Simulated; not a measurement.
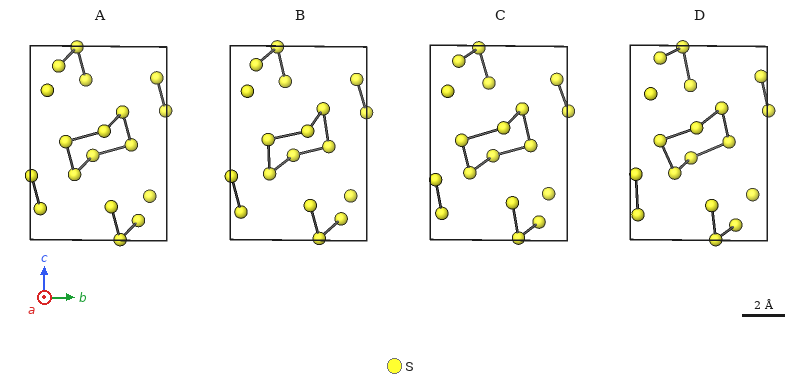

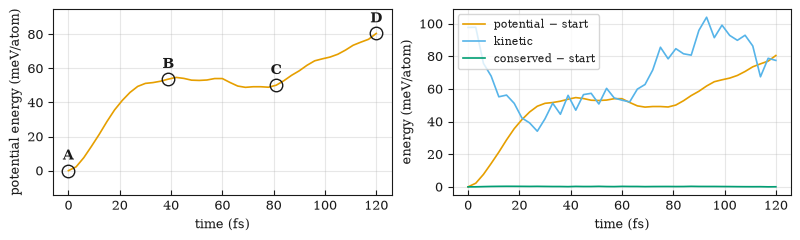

Molecular dynamics of an 18-atom cell of S (set up in R-3), 120 fs long. Frames (A at 0 fs, B at 39 fs, C at 81 fs, D at 120 fs) and the history of the run. Style: ball-and-stick. Shown: the simulation cell, along the a axis.

The calculation used an electronic-structure code, DFT PBE+D3(BJ), scalar-relativistic, plane waves, PAW. Set-up: plane-wave cutoff 420 eV; k-point mesh 2 × 2 × 2; Fermi-Dirac smearing 0.0689 eV; volume 1.02 times that of the reference cell; Langevin thermostat and barostat (NPT); set temperature 800 K; time step 3 fs; friction 0.02 per fs; target pressure 0 GPa.

Input
```yaml
crystal:
  lattice:
    - [0.0, -6.2569182515, -2.8353139211]
    - [5.4186501552, 3.1284591257, -2.8353139211]
    - [5.4186501552, -3.1284591257, 7.0882848028]
  atoms:
    - { symbol: S, position: [0.4021666667, 0.7401666667, 0.4933333333] }
    - { symbol: S, position: [0.7355, 0.0735, 0.16] }
    - { symbol: S, position: [0.0688333333, 0.4068333333, 0.8266666667] }
    - { symbol: S, position: [0.4288333333, 0.3243333333, 0.3376666667] }
    - { symbol: S, position: [0.7621666667, 0.6576666667, 0.0043333333] }
    - { symbol: S, position: [0.0955, 0.991, 0.671] }
    - { symbol: S, position: [0.775, 0.5415, 0.563] }
    - { symbol: S, position: [0.1083333333, 0.8748333333, 0.2296666667] }
    - { symbol: S, position: [0.4416666667, 0.2081666667, 0.8963333333] }
    - { symbol: S, position: [0.5978333333, 0.2598333333, 0.5066666667] }
    - { symbol: S, position: [0.9311666667, 0.5931666667, 0.1733333333] }
    - { symbol: S, position: [0.2645, 0.9265, 0.84] }
    - { symbol: S, position: [0.5711666667, 0.6756666667, 0.6623333333] }
    - { symbol: S, position: [0.9045, 0.009, 0.329] }
    - { symbol: S, position: [0.2378333333, 0.3423333333, 0.9956666667] }
    - { symbol: S, position: [0.225, 0.4585, 0.437] }
    - { symbol: S, position: [0.5583333333, 0.7918333333, 0.1036666667] }
    - { symbol: S, position: [0.8916666667, 0.1251666667, 0.7703333333] }
basis:
  ecutwfc: 420
kpoints:
  mp_grid: { grid: [2, 2, 2], shift: [0.5, 0.5, 0.5] }
hamiltonian:
  xc: pbe
  dispersion: d3bj
scf:
  occupations: { method: fermi_dirac, width: 0.0689 }
  lower_state_search: "off"
  convergence: { dr2_threshold: 1.0e-07 }
output:
  forces: true
  stress: true
md:
  timestep: 3.0
  n_steps: 40
  ensemble: npt_langevin
  temperature: 800.0
  initial_velocities: maxwell_boltzmann
  seed: 10260
  friction: 0.02
  pressure: 0.0
```

Run as
```bash
dft run input.yaml --threads 4 --pin off --max-ram 5120MiB --backend cpu --events-out ev --progress --plain --runs-dir out
```

What happens in this trajectory?

Answer. Over the second half the temperature averages 621 K (spread ±111 K). The potential energy still changes at the end, so equilibrium isn't shown. The potential energy in the second half lies on average 60.6 meV per atom above the first frame. The mean pressure there is −0.5 GPa. The volume ends +0.7 % from the start. Root-mean-square distances from the starting positions over the second half, with the common drift of all atoms taken out: S 0.23 Å. The heavy atoms stay within a fraction of a molecule's size of their starting places; so short a run doesn't tell a liquid from a solid.

The run took 2.1 min on 4 threads of Arm Neoverse V1, with other jobs on the host, peak memory 0.92 GiB.
